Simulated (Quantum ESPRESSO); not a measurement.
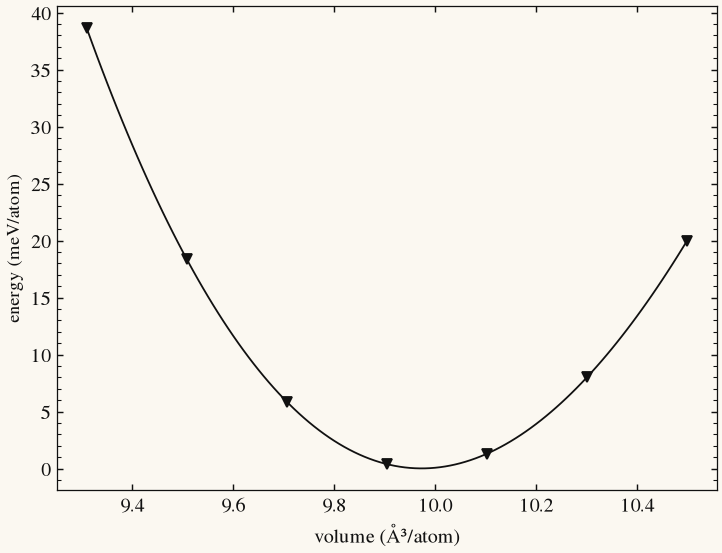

The figure shows the energy against volume for HfB₂, space group P6/mmm (No. 191).

The given structure:
```yaml
crystal:
  lattice:
    - [3.14000, 0.00000, 0.00000]
    - [-1.57000, 2.71932, 0.00000]
    - [0.00000, 0.00000, 3.48000]
  atoms:
    - { symbol: Hf, position: [0.00000, 0.00000, 0.00000] }
    - { symbol: B, position: [0.66667, 0.33333, 0.50000] }
    - { symbol: B, position: [0.33333, 0.66667, 0.50000] }
```

Method: plane-wave DFT, no spin polarisation; energies at scaled volumes of the given cell, shape and fractions fixed, counted from the fit's minimum, third-order Birch-Murnaghan fit (Quantum ESPRESSO 7.5). Level: PBE.

- k mesh: 10×10×8
- occupations: Fermi–Dirac
- smearing width: 0.05 eV
- potentials: SSSP 1.3 efficiency PBE
- wave cutoff: 816.3 eV
- density cutoff: 5987 eV

This calculation gives: equilibrium volume 9.97 Å³/atom and bulk modulus 251 GPa.

Now Hf is replaced by Be on all its sites, which gives BeB₂ in the same structure. The second calculation uses wave cutoff 748.313 eV and k mesh 10×10×9. How do these quantities change?

The equilibrium volume falls from 9.97 to 7.11 Å³/atom (−29 %) and the bulk modulus falls from 251 to 202 GPa (−20 %).

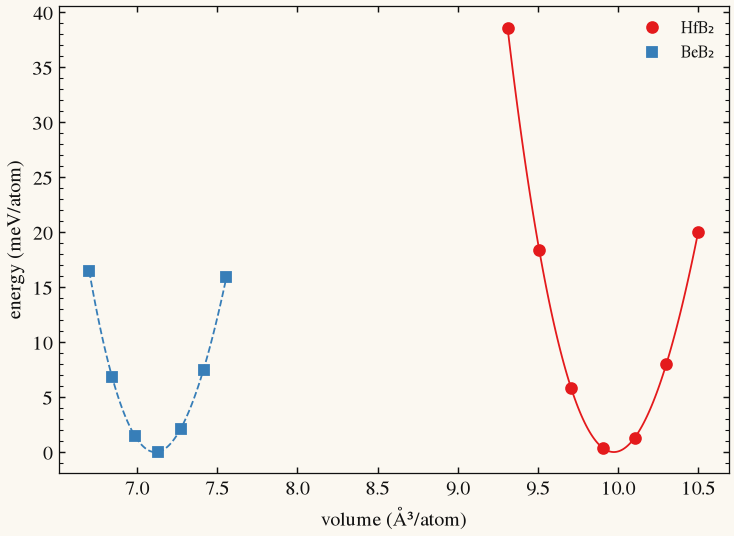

The two results together.

For both, limits of the calculation: the atomic fractions, and in a volume scan the shape, are frozen while scaling, which makes layered, chain and framework solids too stiff.

V0 and the bulk modulus come from third-order Birch–Murnaghan fits.

Of two timed runs behind this (PBE equation of state; inputs of 3 atoms), the shorter took 77 s of wall time and the longer 2.9 min, on one thread of Arm Neoverse V1. Launch command: `OMP_NUM_THREADS=1 pw.x -in pw.in > pw.out`. The hosts were shared with other jobs.
